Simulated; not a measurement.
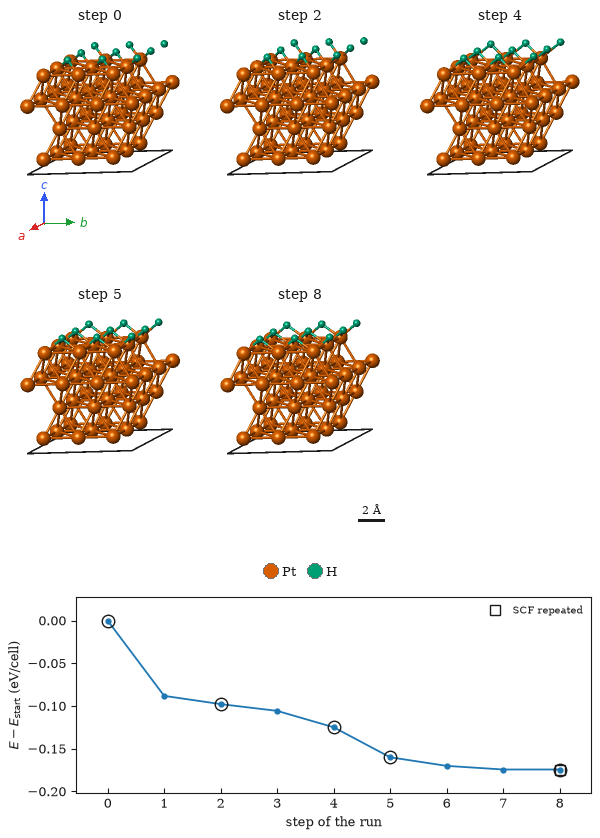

Frames of a constrained relaxation of a slab of composition HPt₄ (cut from the Fm-3m phase), marked on the history of the run. The picture is a ball-and-stick view of the 3 × 3 repeat of the cell, outlined in the plane, without the vacuum, seen slightly off an axis.

Case: H put at a bridge Pt-Pt site. The slab is the (1 1 1) face of Pt with H on it. 2 atoms are held fixed.

Method: DFT PBEsol, scalar-relativistic, plane waves, PAW.

Input file:
```yaml
crystal:
  lattice:
    - [2.7704872837, 0.0, 0.0]
    - [-1.3852436419, 2.3993123686, 0.0]
    - [0.0, 0.0, 25.7862801841]
  atoms:
    - { symbol: Pt, position: [0.6666666667, 0.3333333333, 0.329632655] }
    - { symbol: Pt, position: [0.3333333333, 0.6666666667, 0.4173573434] }
    - { symbol: Pt, position: [0.0, 0.0, 0.5040837654] }
    - { symbol: Pt, position: [0.6666666667, 0.3333333333, 0.5920075958] }
    - { symbol: H, position: [0.1666666667, -0.1666666667, 0.6284610894] }
basis:
  ecutwfc: 420
kpoints:
  mp_grid: { grid: [12, 12, 1] }
hamiltonian:
  xc: pbesol
scf:
  occupations: { method: gaussian, width: 0.1 }
output:
  forces: true
  eigenvalues: true
  write_density: true
  write_potential: true
  elf: true
  volumetric_format: npy
relax:
  adjacent_minimum: "off"
  f_tol: 0.03
  max_steps: 70
  constraints: [{ sites: [0, 1] }]
efield:
  axis: 3
  dipole_correction: true
  ramp_width: 0.04
```

Run as
```bash
dft run input.yaml --threads 2 --pin off --max-ram 5120MiB --backend cpu --events-out ev --progress --plain --runs-dir out
```

### Describe the path.

The energy falls by 0.174 eV per cell of the calculation in 7 accepted moves (8 points after the start). The largest force component left free by the constraints goes from 1.1 to 0.01 eV/Å. 1 step only repeated the SCF at the same geometry. The largest move is that of H5, 0.77 Å within the plane. By element the largest moves are H 0.77 Å, Pt 0.10 Å. The cell stays as it was. Some distances before and after: Pt4–H5 2.577 → 1.854 Å, Pt4–H5 (another image) 1.674 → 1.846 Å, Pt3–Pt4 2.775 → 2.836 Å, Pt2–Pt3 2.750 → 2.781 Å. Bond angles that change, for instance: Pt4–H5–Pt4 111.7° → 97.2°. The run took 2.2 min on 2 threads of Intel(R) Xeon(R) Platinum 8375C CPU @ 2.90GHz (Ice Lake) (shared host), peak memory 0.62 GiB. From step 0 to 2: H5 moves most (0.24 Å), energy −97.8 meV per cell of the calculation. From step 2 to 4: H5 moves most (0.34 Å), energy −27.1 meV per cell of the calculation. From step 4 to 5: H5 moves most (0.19 Å), energy −35.1 meV per cell of the calculation. From step 5 to 8: H5 moves most (0.21 Å), energy −14.3 meV per cell of the calculation.

```json
{"step": "0", "E − E(0), meV/atom": "0.00", "largest force component, eV/Å": "1.0737", "note": ""}
{"step": "1", "E − E(0), meV/atom": "-17.62", "largest force component, eV/Å": "0.3354", "note": ""}
{"step": "2", "E − E(0), meV/atom": "-19.55", "largest force component, eV/Å": "0.0429", "note": ""}
{"step": "3", "E − E(0), meV/atom": "-21.13", "largest force component, eV/Å": "0.1076", "note": ""}
{"step": "4", "E − E(0), meV/atom": "-24.97", "largest force component, eV/Å": "0.1509", "note": ""}
{"step": "5", "E − E(0), meV/atom": "-31.99", "largest force component, eV/Å": "0.1219", "note": ""}
{"step": "6", "E − E(0), meV/atom": "-34.00", "largest force component, eV/Å": "0.0859", "note": ""}
{"step": "7", "E − E(0), meV/atom": "-34.85", "largest force component, eV/Å": "0.0104", "note": ""}
{"step": "8", "E − E(0), meV/atom": "-34.85", "largest force component, eV/Å": "0.0104", "note": "same geometry, SCF repeated"}
```

Limits of the set-up: the periodic images lie only 2.8 Å apart, so the values are limited by the cell's size.
